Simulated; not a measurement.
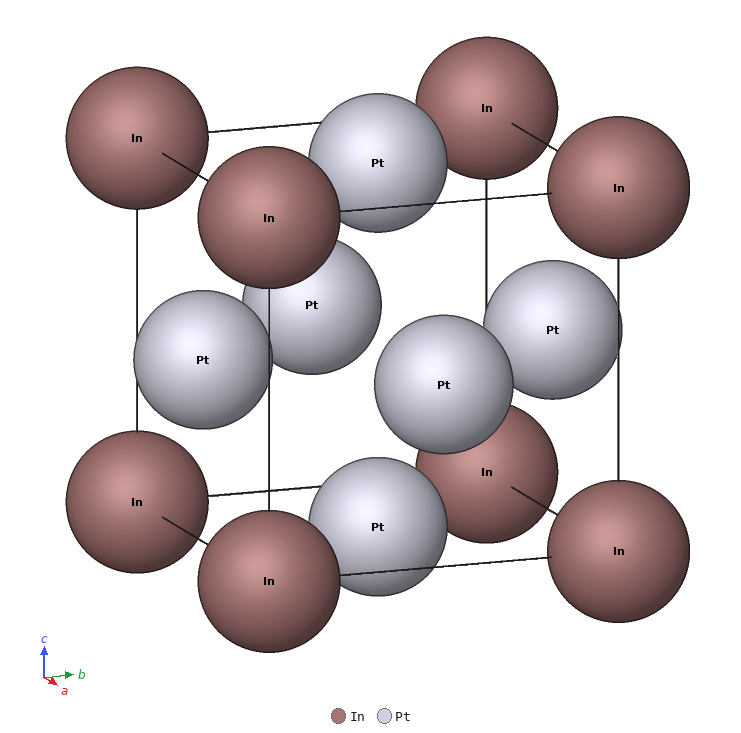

Spheres-only drawing of the structure, looking slightly off an axis. Lines trace the edges of the conventional unit cell.

InPt$_{3}$, Cu₃Au (L1₂) type, space group Pm-3m (No. 221), a = 4.049 Å, b = 4.049 Å, c = 4.049 Å, α = 90.00°, β = 90.00°, γ = 90.00°. It derives from a structure as deposited in the Crystallography Open Database. Earlier steps of the study may have refined or changed the cell and positions. The program was used for an electronic-structure calculation on it.

This one geometry was computed with an electronic-structure code (DFT, plane waves, PAW) at four levels of theory: PBE, r2SCAN, PBE with spin-orbit coupling and LDA.

Which level gives the highest pressure at this volume, and what does that say about its equilibrium volume?

Highest: PBE (0.0 GPa) and PBE with spin-orbit coupling (0.0 GPa), which points to the largest equilibrium volume. Lowest, with the smallest volume: LDA (-13.2 GPa). Levels within 0.5 GPa of each other can't be told apart.

How does the band gap change with the level of theory?

All levels give a metal.

Collect the results in a table.

| level | cutoff (eV) | k-mesh of the run's cell | gap (eV) | pressure (GPa) |
| --- | --- | --- | --- | --- |
| PBE | 420 | 10×10×10 | metal | 0.0 |
| r2SCAN | 500 | 10×10×10 | metal | -5.3 |
| PBE with spin-orbit coupling | 420 | 10×10×10 | metal | 0.0 |
| LDA | 420 | 10×10×10 | metal | -13.2 |

Gaps are taken on the k-mesh, the band path or extra points of each run.

Wall times with 4 atoms in the input: PBE single point, 30 s; LDA single point, 33 s; r2SCAN single point, 44 s; PBE single point with spin-orbit coupling, 73 s. They ran on one thread of Intel Xeon 6975P-C (Granite Rapids). Launch command: `dft run input.yaml --threads 1 --pin off --max-ram 2560MiB --backend cpu --events-out ev --progress --plain --runs-dir out`. This isn't a like-for-like benchmark. The hosts were shared with other jobs. The program was a development build.
